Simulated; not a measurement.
Structure data:

```
Si Mo
1.0
     3.19007    0.00000    0.00000
     0.00000    3.19007    0.00000
     0.00000    0.00000   25.40151
Si Mo
6 3
Cartesian
  0.0000 0.0000 7.6046
  0.0000 0.0000 10.0975
  1.5950 1.5950 11.3971
  1.5950 1.5950 14.0044
  0.0000 0.0000 15.3040
  0.0000 0.0000 17.7969
  1.5950 1.5950 8.8157
  0.0000 0.0000 12.7007
  1.5950 1.5950 16.5859
```

### Characterise the structure given above.

The structure is one of Si2Mo. Counting shared atoms by their share gives 6 Si, 3 Mo, or 9 atoms.

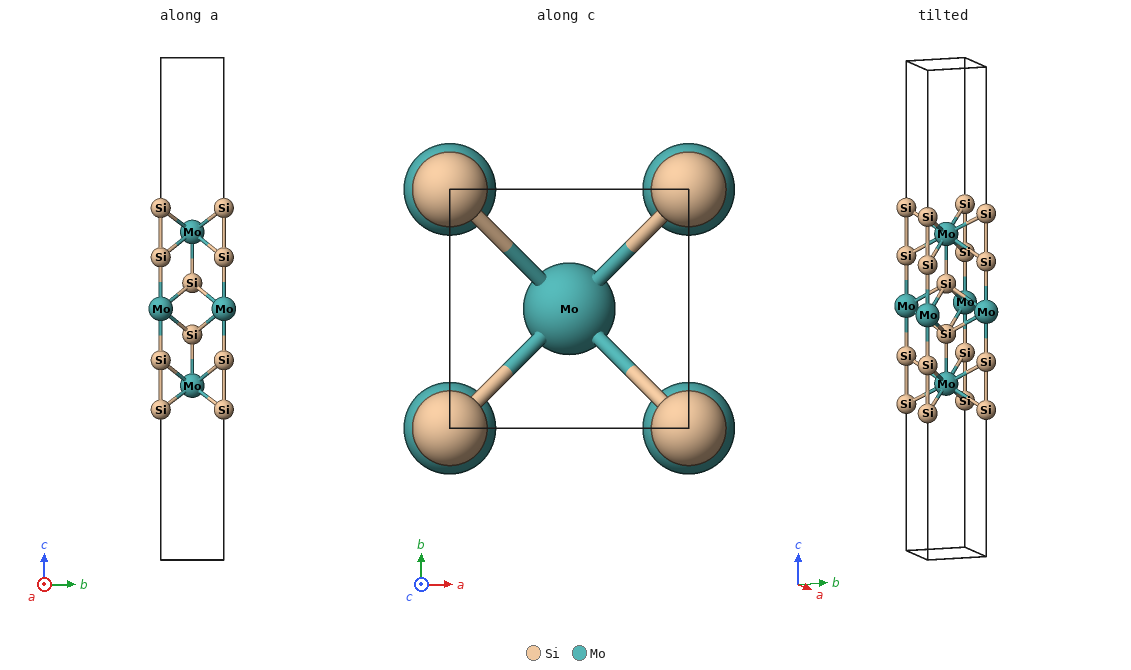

Crystal structure, ball-and-stick style, seen along the a axis, along the c axis and slightly off an axis. The wireframe shows the simulation cell. Colours: silicon light orange, molybdenum teal.

The structure was taken from a structure based on an entry of the Crystallography Open Database, from which, or from its relaxed cell, a slab was cut. The atoms were relaxed in a fixed cell with the program, DFT PBEsol, scalar-relativistic, plane waves, PAW.

Run time: the PBEsol relaxation behind this (9 atoms in its input) took 5.3 min (wall time) on one thread of Arm Neoverse N1, with a peak memory of 0.54 GiB. The host was shared with other jobs. The program was a development build.
